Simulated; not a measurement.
**Sn: density, localisation and related maps**

Input file:

```
crystal:
  lattice:
    - [0.0, 3.3281477805, 3.5943996029]
    - [3.3281477805, 0.0, 3.5943996029]
    - [3.3281477805, 3.3281477805, 0.0]
  atoms:
    - { symbol: Sn, position: [0.5, 0.5, 0.5] }
    - { symbol: Sn, position: [0.75, 0.75, 0.75] }
basis:
  ecutwfc: 420
kpoints:
  mp_grid: { grid: [16, 16, 16] }
hamiltonian:
  xc: pbe
scf:
  occupations: { method: gaussian, width: 0.15 }
output:
  forces: true
  stress: true
  eigenvalues: true
  write_density: true
  write_potential: true
  elf: true
  volumetric_format: npy
```

Launched as:

```sh
dft run input.yaml --threads 2 --pin off --max-ram 5120MiB --backend cpu --events-out ev --progress --plain --runs-dir out
```

Below, planes, directions and counts refer to the conventional cell (a = 4.71 Å, b = 4.71 Å, c = 7.19 Å, α = 90.00°, β = 90.00°, γ = 90.00°).

Space group I4₁/amd; changed on purpose from its base cell (strain +0.000 along x and y, +0.080 along z, atoms carried along); computed pressure about −2 GPa in this cell.

Theory: DFT PBE, scalar-relativistic, plane waves, PAW.

The density is the valence pseudo-density of a PAW calculation; it isn't the true density close to the nuclei.

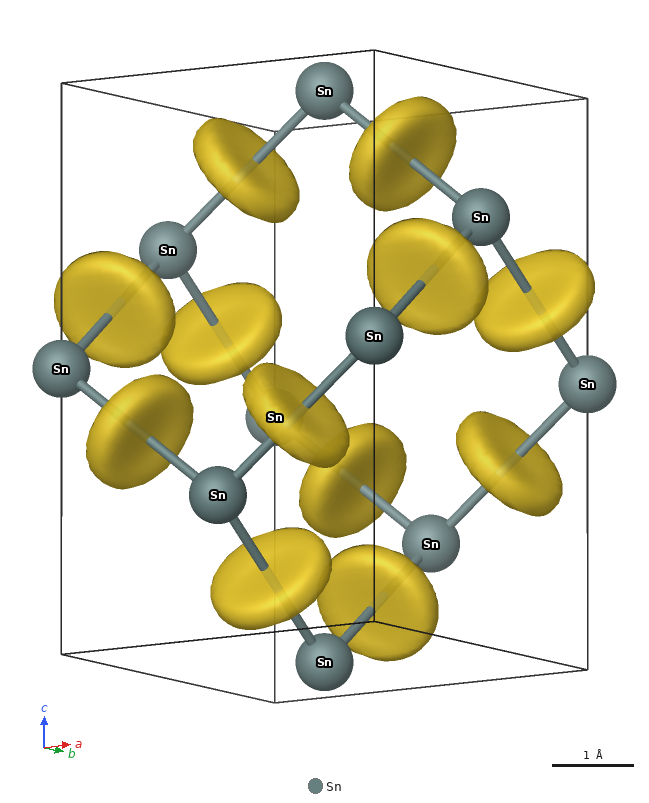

Figure 1. Isosurface of the electron localisation function at 0.55 (yellow), seen at an oblique angle. Core shells and regions of very low density are left out. Sticks mark near contacts.

Q: What do the ELF domains correspond to?

A: At this value the surface marks out eight regions between bonded Sn–Sn atoms, counted in one cell of 4 atoms. Regions shared between cells count once. Profiles from the grid: Sn–Sn (2.96 Å): the ELF peaks at about 0.65 between the atoms.

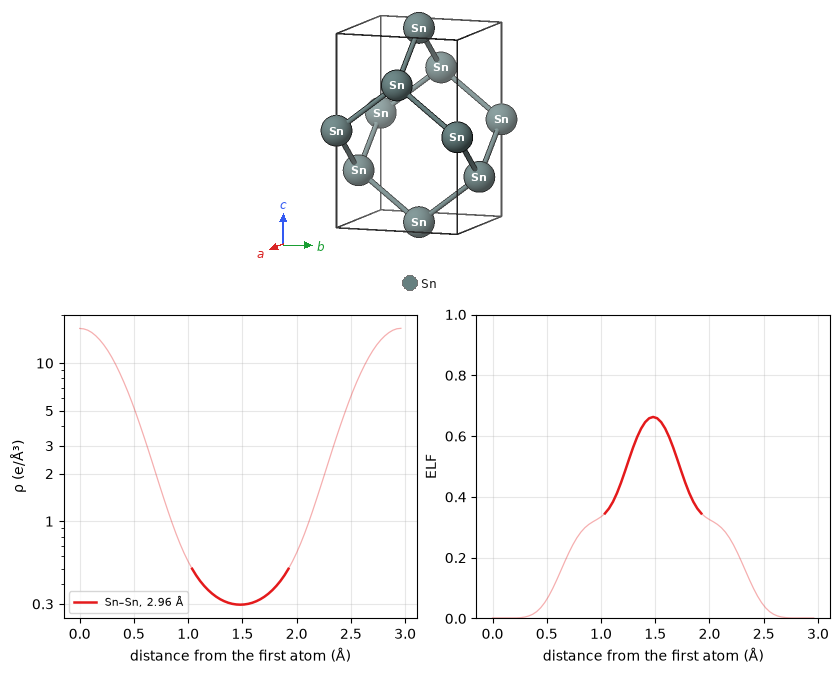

Figure 2. Valence pseudo-density and electron localisation function along straight lines between neighbouring atoms. Thin, pale parts lie inside the atomic spheres. The structure is drawn too.

Q: What can be read from the curves?

A: Sn–Sn (2.96 Å): ρ at the midpoint is about 0.3 e/Å³; the ELF peaks at about 0.65 between the atoms.

Q: Does the calculation give a band gap?

A: It has no gap at the Fermi level in this calculation.

The PBE single point behind this (2 atoms in its input) took 33 s of wall time on 2 threads of Intel Xeon at 2.5 GHz (Skylake/Cascade Lake), with a peak memory of 0.68 GiB. The host was shared, and the program was a development build.
